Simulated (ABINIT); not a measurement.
## Electronic-structure run of C (part 3 of 4)

The same run, continued: C (4 atoms in the cell); Kohn-Sham DFT of a periodic cell, AM05, JTH PAW PBE v2.0, no spin polarisation (ABINIT 10.8.3); cutoff 544.23 eV, 12×12×7 k-mesh, fermi-dirac of 0.05 eV. The structure derives from an entry of the Crystallography Open Database.

Geometry of the input (Å; fractional positions):
```
2.5221  0.0000  0.0000
-1.2611  2.1842  0.0000
0.0000  0.0000  4.1186
C  0.6667  0.3333  0.9375
C  0.3333  0.6667  0.4375
C  0.6667  0.3333  0.5625
C  0.3333  0.6667  0.0625
```

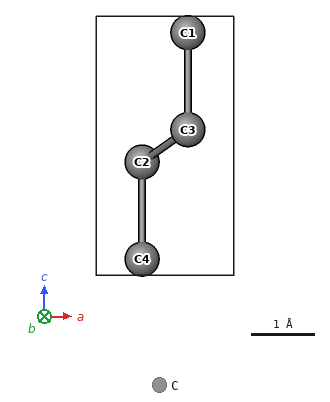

Fig. 1: The structure (ball-and-stick view of the cell of the calculation, along the b axis; atoms are numbered from 1 in the order of the input).

### What the program printed, continued
```
 -4.1460E-01 -1.9780E-01 -1.1947E-01  2.6605E-01  2.6605E-01  3.7050E-01
  3.8753E-01  3.8753E-01  5.5897E-01  5.5897E-01  5.9905E-01  6.6829E-01
  7.3528E-01  7.3528E-01  9.0779E-01  1.0205E+00
 Non-SCF case, kpt   27 (  0.00000  0.00000  0.10000), residuals and eigenvalues=
  4.44E-14  3.76E-13  4.10E-13  2.06E-13  1.21E-13  2.51E-13  6.53E-13  9.64E-13
  1.04E-13  2.18E-13  4.17E-13  4.58E-13  8.71E-13  3.76E-13  6.56E-10  1.54E-04
 -4.1204E-01 -2.1951E-01 -9.3485E-02  2.6811E-01  2.6811E-01  3.5469E-01
  3.8251E-01  3.8251E-01  5.6427E-01  5.6427E-01  6.0612E-01  6.6806E-01
  7.3031E-01  7.3031E-01  9.0972E-01  1.0227E+00
 Non-SCF case, kpt   28 (  0.00000  0.00000  0.20000), residuals and eigenvalues=
  2.29E-13  3.09E-14  1.79E-13  1.57E-13  9.99E-14  3.07E-13  7.05E-13  8.46E-13
  7.87E-13  4.36E-13  1.14E-13  7.90E-13  4.70E-13  6.44E-13  8.52E-10  6.42E-07
 -4.0437E-01 -2.5607E-01 -4.4204E-02  2.7423E-01  2.7423E-01  3.1398E-01
  3.6931E-01  3.6931E-01  5.7851E-01  5.7851E-01  6.2161E-01  6.6728E-01
  7.1645E-01  7.1645E-01  9.1584E-01  1.0282E+00
 Non-SCF case, kpt   29 (  0.00000  0.00000  0.30000), residuals and eigenvalues=
  1.98E-13  8.36E-14  8.95E-14  6.18E-13  7.46E-13  7.40E-13  7.70E-13  3.32E-13
  6.25E-13  7.31E-13  1.66E-13  3.95E-13  5.71E-13  5.46E-13  1.07E-08  1.60E-04
 -3.9162E-01 -2.9170E-01  1.2299E-02  2.5943E-01  2.8420E-01  2.8420E-01
  3.5159E-01  3.5159E-01  5.9855E-01  5.9855E-01  6.3723E-01  6.6565E-01
  6.9620E-01  6.9620E-01  9.2669E-01  1.0076E+00
 Non-SCF case, kpt   30 (  0.00000  0.00000  0.40000), residuals and eigenvalues=
  1.08E-13  8.59E-14  3.26E-14  1.05E-13  5.25E-13  6.52E-13  1.01E-13  3.89E-13
  6.02E-13  1.71E-13  2.55E-13  6.98E-13  4.36E-13  2.39E-13  1.56E-07  1.36E-05
 -3.7384E-01 -3.2364E-01  7.2714E-02  1.9847E-01  2.9767E-01  2.9767E-01
  3.3248E-01  3.3248E-01  6.2193E-01  6.2193E-01  6.4934E-01  6.6266E-01
  6.7230E-01  6.7230E-01  9.4228E-01  9.8413E-01
 Non-SCF case, kpt   31 (  0.00000  0.00000  0.50000), residuals and eigenvalues=
  1.17E-13  5.40E-13  5.67E-13  5.67E-14  4.32E-13  7.39E-13  3.00E-13  8.38E-13
  2.34E-13  5.63E-13  4.76E-13  1.27E-13  7.74E-13  1.35E-13  1.01E-07  2.23E-06
 -3.5113E-01 -3.5113E-01  1.3537E-01  1.3537E-01  3.1406E-01  3.1406E-01
  3.1406E-01  3.1406E-01  6.4698E-01  6.4698E-01  6.4698E-01  6.4698E-01
  6.5755E-01  6.5755E-01  9.6189E-01  9.6189E-01
 Non-SCF case, kpt   32 (  0.05556  0.00000  0.50000), residuals and eigenvalues=
  1.21E-13  5.19E-13  1.22E-13  6.15E-13  7.57E-14  6.45E-13  9.40E-14  2.23E-13
  3.66E-13  3.58E-13  1.95E-13  7.25E-13  5.13E-13  9.22E-13  6.65E-08  1.35E-07
 -3.4838E-01 -3.4838E-01  1.3674E-01  1.3674E-01  3.0036E-01  3.0036E-01
  3.0848E-01  3.0848E-01  6.4468E-01  6.4468E-01  6.5580E-01  6.5580E-01
  6.6679E-01  6.6679E-01  9.5749E-01  9.5749E-01
 Non-SCF case, kpt   33 (  0.11111  0.00000  0.50000), residuals and eigenvalues=
  7.12E-14  1.28E-13  1.41E-13  5.02E-13  7.93E-14  2.30E-13  2.48E-13  1.61E-13
  3.94E-13  3.16E-13  3.22E-13  8.72E-13  4.64E-13  4.56E-13  3.26E-09  4.85E-08
 -3.4017E-01 -3.4017E-01  1.4039E-01  1.4039E-01  2.6488E-01  2.6488E-01
  2.9374E-01  2.9374E-01  6.3515E-01  6.3515E-01  6.7977E-01  6.7977E-01
  6.9223E-01  6.9223E-01  9.4503E-01  9.4503E-01
 Non-SCF case, kpt   34 (  0.16667  0.00000  0.50000), residuals and eigenvalues=
  4.19E-13  5.91E-13  9.88E-14  7.81E-13  7.30E-14  8.31E-14  1.54E-13  2.86E-13
  3.09E-13  6.17E-13  7.16E-13  5.61E-13  3.58E-13  8.27E-13  2.16E-09  2.55E-08
 -3.2653E-01 -3.2653E-01  1.4374E-01  1.4374E-01  2.1941E-01  2.1941E-01
  2.7407E-01  2.7407E-01  6.2182E-01  6.2182E-01  7.1322E-01  7.1322E-01
  7.2016E-01  7.2016E-01  9.2900E-01  9.2900E-01
 Non-SCF case, kpt   35 (  0.22222  0.00000  0.50000), residuals and eigenvalues=
  2.81E-14  2.78E-13  4.29E-14  1.10E-13  4.85E-13  1.51E-13  6.78E-14  6.39E-13
  4.83E-13  7.58E-13  5.09E-13  6.95E-13  2.89E-13  5.39E-13  1.67E-10  6.09E-10
 -3.0757E-01 -3.0757E-01  1.3148E-01  1.3148E-01  1.8582E-01  1.8582E-01
  2.5331E-01  2.5331E-01  6.0812E-01  6.0812E-01  7.3487E-01  7.3487E-01
  7.4991E-01  7.4991E-01  9.2054E-01  9.2054E-01
 Non-SCF case, kpt   36 (  0.27778  0.00000  0.50000), residuals and eigenvalues=
  8.20E-14  8.31E-13  7.72E-14  3.21E-13  1.55E-13  1.98E-13  4.44E-13  6.10E-13
  1.15E-13  2.26E-13  5.62E-13  5.84E-13  5.06E-13  1.55E-13  4.01E-11  1.99E-10
 -2.8346E-01 -2.8346E-01  8.6279E-02  8.6279E-02  1.8491E-01  1.8491E-01
  2.3405E-01  2.3405E-01  5.9661E-01  5.9661E-01  7.2626E-01  7.2626E-01
  7.8420E-01  7.8420E-01  9.2887E-01  9.2887E-01
 Non-SCF case, kpt   37 (  0.33333  0.00000  0.50000), residuals and eigenvalues=
  1.04E-13  2.69E-13  5.55E-14  1.67E-13  1.07E-13  5.82E-14  1.01E-13  6.78E-13
  3.21E-13  4.68E-13  4.65E-13  4.48E-13  5.73E-13  7.89E-13  7.89E-10  5.28E-10
 -2.5454E-01 -2.5454E-01  3.2222E-02  3.2222E-02  1.9407E-01  1.9407E-01
  2.1792E-01  2.1792E-01  5.8913E-01  5.8913E-01  7.0095E-01  7.0095E-01
  8.1185E-01  8.1185E-01  9.4683E-01  9.4683E-01
 Non-SCF case, kpt   38 (  0.38889  0.00000  0.50000), residuals and eigenvalues=
  9.41E-14  8.50E-14  4.34E-13  6.36E-13  1.65E-13  1.76E-13  5.07E-13  8.81E-13
  4.23E-13  2.26E-13  2.50E-13  3.87E-13  4.92E-13  8.26E-13  3.37E-11  4.67E-09
 -2.2159E-01 -2.2159E-01 -2.0578E-02 -2.0578E-02  2.0375E-01  2.0375E-01
  2.0586E-01  2.0586E-01  5.8683E-01  5.8683E-01  6.7139E-01  6.7139E-01
  8.3092E-01  8.3092E-01  9.6246E-01  9.6246E-01
 Non-SCF case, kpt   39 (  0.44444  0.00000  0.50000), residuals and eigenvalues=
  2.43E-13  3.29E-13  3.25E-13  8.45E-13  2.22E-13  5.47E-13  8.98E-14  7.68E-14
  1.25E-13  4.21E-13  5.91E-13  7.18E-13  6.90E-13  5.41E-13  5.75E-10  1.56E-09
 -1.8735E-01 -1.8735E-01 -6.7240E-02 -6.7240E-02  1.9843E-01  1.9843E-01
  2.1081E-01  2.1081E-01  5.8949E-01  5.8949E-01  6.4658E-01  6.4658E-01
  8.4161E-01  8.4161E-01  9.7137E-01  9.7137E-01
 Non-SCF case, kpt   40 (  0.50000  0.00000  0.50000), residuals and eigenvalues=
  2.01E-13  1.14E-13  2.07E-13  4.31E-13  1.20E-13  2.74E-13  4.27E-13  7.84E-13
  3.02E-13  3.96E-13  4.61E-13  8.48E-13  8.47E-13  3.05E-13  1.04E-10  1.41E-09
 -1.6693E-01 -1.6693E-01 -9.1870E-02 -9.1870E-02  1.9593E-01  1.9593E-01
  2.1339E-01  2.1339E-01  5.9247E-01  5.9247E-01  6.3573E-01  6.3573E-01
  8.4499E-01  8.4499E-01  9.7410E-01  9.7410E-01
 Non-SCF case, kpt   41 (  0.46667  0.06667  0.50000), residuals and eigenvalues=
  1.94E-13  7.82E-14  2.56E-13  2.05E-13  9.89E-14  1.25E-13  3.16E-13  2.01E-13
  1.96E-13  2.41E-13  4.33E-13  4.64E-13  5.96E-13  2.09E-13  4.90E-10  1.24E-09
 -1.6429E-01 -1.6429E-01 -8.9720E-02 -8.9720E-02  1.7643E-01  1.7643E-01
  2.1847E-01  2.1847E-01  6.1205E-01  6.1205E-01  6.3784E-01  6.3784E-01
  8.3465E-01  8.3465E-01  9.7339E-01  9.7339E-01
 Non-SCF case, kpt   42 (  0.43333  0.13333  0.50000), residuals and eigenvalues=
  9.57E-14  1.97E-13  1.48E-13  9.40E-14  6.00E-14  7.68E-13  1.34E-13  1.18E-13
  3.31E-13  2.65E-13  5.76E-13  7.93E-13  3.68E-13  6.30E-13  1.21E-10  1.90E-10
 -1.5644E-01 -1.5644E-01 -8.3702E-02 -8.3702E-02  1.3595E-01  1.3595E-01
  2.2350E-01  2.2350E-01  6.4394E-01  6.4394E-01  6.6172E-01  6.6172E-01
  8.1021E-01  8.1021E-01  9.6788E-01  9.6788E-01
 Non-SCF case, kpt   43 (  0.40000  0.20000  0.50000), residuals and eigenvalues=
  9.74E-14  7.20E-13  5.66E-13  6.56E-13  4.01E-13  8.61E-13  2.03E-13  2.28E-13
  2.35E-13  2.13E-13  2.28E-13  5.06E-13  4.19E-13  7.48E-13  1.31E-08  4.84E-08
 -1.4368E-01 -1.4368E-01 -7.5620E-02 -7.5620E-02  8.9269E-02  8.9269E-02
  2.2775E-01  2.2775E-01  6.5343E-01  6.5343E-01  7.1871E-01  7.1871E-01
  7.8878E-01  7.8878E-01  9.5545E-01  9.5545E-01
 Non-SCF case, kpt   44 (  0.36667  0.26667  0.50000), residuals and eigenvalues=
  2.81E-13  1.31E-13  7.29E-14  7.03E-14  5.98E-14  4.93E-13  1.12E-13  2.24E-13
  2.26E-13  4.23E-13  3.18E-13  7.24E-13  6.61E-13  9.53E-13  4.22E-10  1.61E-09
 -1.2723E-01 -1.2723E-01 -7.0678E-02 -7.0678E-02  4.9933E-02  4.9933E-02
  2.3114E-01  2.3114E-01  6.6406E-01  6.6406E-01  7.3125E-01  7.3125E-01
  8.1261E-01  8.1261E-01  9.4292E-01  9.4292E-01
 Non-SCF case, kpt   45 (  0.33333  0.33333  0.50000), residuals and eigenvalues=
  1.71E-13  9.16E-13  3.35E-14  1.95E-13  3.69E-14  2.60E-13  8.04E-14  5.22E-13
  1.66E-13  2.57E-13  2.92E-13  7.81E-13  5.93E-13  7.87E-13  5.35E-11  4.38E-10
 -1.1526E-01 -1.1526E-01 -7.3731E-02 -7.3731E-02  3.4603E-02  3.4603E-02
  2.3256E-01  2.3256E-01  6.6950E-01  6.6950E-01  7.2374E-01  7.2374E-01
  8.3556E-01  8.3556E-01  9.4315E-01  9.4315E-01
 Non-SCF case, kpt   46 (  0.30303  0.30303  0.50000), residuals and eigenvalues=
  6.67E-14  2.45E-13  8.40E-14  2.73E-13  4.80E-14  7.36E-13  1.35E-13  9.16E-13
  8.22E-13  6.93E-13  2.34E-13  8.77E-13  5.61E-13  2.18E-13  1.36E-11  3.25E-11
 -1.3190E-01 -1.3190E-01 -6.1474E-02 -6.1474E-02  4.4513E-02  4.4513E-02
  2.3109E-01  2.3109E-01  6.6604E-01  6.6604E-01  7.3095E-01  7.3095E-01
  8.2192E-01  8.2192E-01  9.3091E-01  9.3091E-01
 Non-SCF case, kpt   47 (  0.27273  0.27273  0.50000), residuals and eigenvalues=
  1.92E-13  4.95E-13  1.46E-13  6.75E-13  3.15E-13  5.59E-13  6.93E-14  2.09E-13
  2.04E-13  7.44E-13  1.75E-13  9.37E-13  2.91E-13  6.71E-13  6.50E-11  1.48E-10
 -1.6532E-01 -1.6532E-01 -3.4259E-02 -3.4259E-02  6.7372E-02  6.7372E-02
  2.2641E-01  2.2641E-01  6.6176E-01  6.6176E-01  7.4623E-01  7.4623E-01
  7.9498E-01  7.9498E-01  9.0872E-01  9.0872E-01
 Non-SCF case, kpt   48 (  0.24242  0.24242  0.50000), residuals and eigenvalues=
  1.22E-13  3.97E-13  5.95E-14  8.86E-13  4.89E-14  3.73E-13  5.69E-14  9.22E-14
  3.73E-13  6.22E-13  4.36E-13  9.43E-13  9.58E-13  8.41E-13  3.34E-11  1.84E-10
 -2.0086E-01 -2.0086E-01 -8.6417E-04 -8.6417E-04  9.6923E-02  9.6923E-02
  2.1875E-01  2.1875E-01  6.6122E-01  6.6122E-01  7.5592E-01  7.5592E-01
  7.7143E-01  7.7143E-01  8.9228E-01  8.9228E-01
 Non-SCF case, kpt   49 (  0.21212  0.21212  0.50000), residuals and eigenvalues=
  6.18E-14  1.12E-13  1.46E-13  8.34E-13  1.28E-13  6.28E-13  6.02E-14  6.73E-13
  2.14E-13  7.67E-13  8.15E-13  3.97E-13  2.77E-13  4.20E-13  3.72E-11  5.40E-11
 -2.3442E-01 -2.3442E-01  3.6577E-02  3.6577E-02  1.3003E-01  1.3003E-01
  2.0933E-01  2.0933E-01  6.6365E-01  6.6365E-01  7.3168E-01  7.3168E-01
  7.7895E-01  7.7895E-01  8.8649E-01  8.8649E-01
 Non-SCF case, kpt   50 (  0.18182  0.18182  0.50000), residuals and eigenvalues=
  1.03E-13  3.38E-13  7.30E-14  5.16E-13  8.17E-14  7.98E-13  1.56E-13  6.95E-13
  5.58E-13  5.61E-13  1.41E-13  4.03E-13  2.71E-13  6.33E-13  1.99E-12  6.47E-12
 -2.6456E-01 -2.6456E-01  7.6593E-02  7.6593E-02  1.6332E-01  1.6332E-01
  2.0148E-01  2.0148E-01  6.6602E-01  6.6602E-01  7.0571E-01  7.0571E-01
  7.8486E-01  7.8486E-01  8.9086E-01  8.9086E-01
 Non-SCF case, kpt   51 (  0.15152  0.15152  0.50000), residuals and eigenvalues=
  1.82E-14  1.55E-13  2.90E-13  4.80E-13  1.30E-13  4.00E-13  1.28E-13  2.72E-13
  4.40E-13  7.96E-13  2.73E-13  5.56E-13  5.65E-13  8.09E-13  1.28E-11  4.14E-11
 -2.9061E-01 -2.9061E-01  1.1572E-01  1.1572E-01  1.8298E-01  1.8298E-01
  2.1114E-01  2.1114E-01  6.6544E-01  6.6544E-01  6.8455E-01  6.8455E-01
  7.8214E-01  7.8214E-01  9.0087E-01  9.0087E-01
 Non-SCF case, kpt   52 (  0.12121  0.12121  0.50000), residuals and eigenvalues=
  3.06E-13  7.76E-13  1.09E-13  1.14E-13  1.16E-13  1.49E-13  3.34E-13  4.45E-13
  2.38E-13  6.42E-13  1.23E-13  4.70E-13  4.73E-13  5.31E-13  5.75E-11  2.48E-10
 -3.1221E-01 -3.1221E-01  1.4109E-01  1.4109E-01  1.9680E-01  1.9680E-01
  2.4132E-01  2.4132E-01  6.6024E-01  6.6024E-01  6.7054E-01  6.7054E-01
  7.6562E-01  7.6562E-01  9.1417E-01  9.1417E-01
 Non-SCF case, kpt   53 (  0.09091  0.09091  0.50000), residuals and eigenvalues=
  7.41E-14  1.53E-13  1.04E-13  5.43E-13  3.46E-14  2.77E-13  5.86E-14  4.75E-13
  6.10E-13  3.39E-13  1.57E-13  6.06E-13  2.04E-13  1.83E-13  7.38E-09  1.32E-07
 -3.2916E-01 -3.2916E-01  1.4376E-01  1.4376E-01  2.3161E-01  2.3161E-01
  2.7065E-01  2.7065E-01  6.5268E-01  6.5268E-01  6.6297E-01  6.6297E-01
  7.3439E-01  7.3439E-01  9.3056E-01  9.3056E-01
 Non-SCF case, kpt   54 (  0.06061  0.06061  0.50000), residuals and eigenvalues=
  1.77E-13  2.49E-13  5.55E-13  9.90E-13  4.92E-14  8.51E-13  6.42E-14  1.10E-13
  8.33E-13  9.00E-13  1.28E-13  4.95E-13  1.40E-13  2.94E-13  1.28E-08  5.56E-08
 -3.4134E-01 -3.4134E-01  1.3993E-01  1.3993E-01  2.7090E-01  2.7090E-01
  2.9400E-01  2.9400E-01  6.4807E-01  6.4807E-01  6.5741E-01  6.5741E-01
  6.9690E-01  6.9690E-01  9.4669E-01  9.4669E-01
 Non-SCF case, kpt   55 (  0.03030  0.03030  0.50000), residuals and eigenvalues=
  3.57E-13  5.77E-13  9.61E-14  1.14E-13  3.36E-13  7.75E-13  8.69E-13  1.12E-13
  4.22E-13  1.20E-13  8.27E-13  1.12E-13  4.33E-13  1.65E-13  6.73E-07  1.47E-06
 -3.4868E-01 -3.4868E-01  1.3659E-01  1.3659E-01  3.0190E-01  3.0190E-01
  3.0893E-01  3.0893E-01  6.4685E-01  6.4685E-01  6.5209E-01  6.5209E-01
  6.6671E-01  6.6671E-01  9.5796E-01  9.5796E-01
 Non-SCF case, kpt   56 (  0.00000  0.00000  0.50000), residuals and eigenvalues=
  1.17E-13  5.40E-13  5.67E-13  5.67E-14  4.32E-13  7.39E-13  3.00E-13  8.38E-13
  2.34E-13  5.63E-13  4.76E-13  1.27E-13  7.74E-13  1.35E-13  1.01E-07  2.23E-06
 -3.5113E-01 -3.5113E-01  1.3537E-01  1.3537E-01  3.1406E-01  3.1406E-01
  3.1406E-01  3.1406E-01  6.4698E-01  6.4698E-01  6.4698E-01  6.4698E-01
  6.5755E-01  6.5755E-01  9.6189E-01  9.6189E-01
```

The AM05 band structure behind this (4 atoms in its input) took 21 s of wall time on one thread of Arm Neoverse V2. Command: `abinit run.abi > log 2>&1`. The host was shared with other jobs.
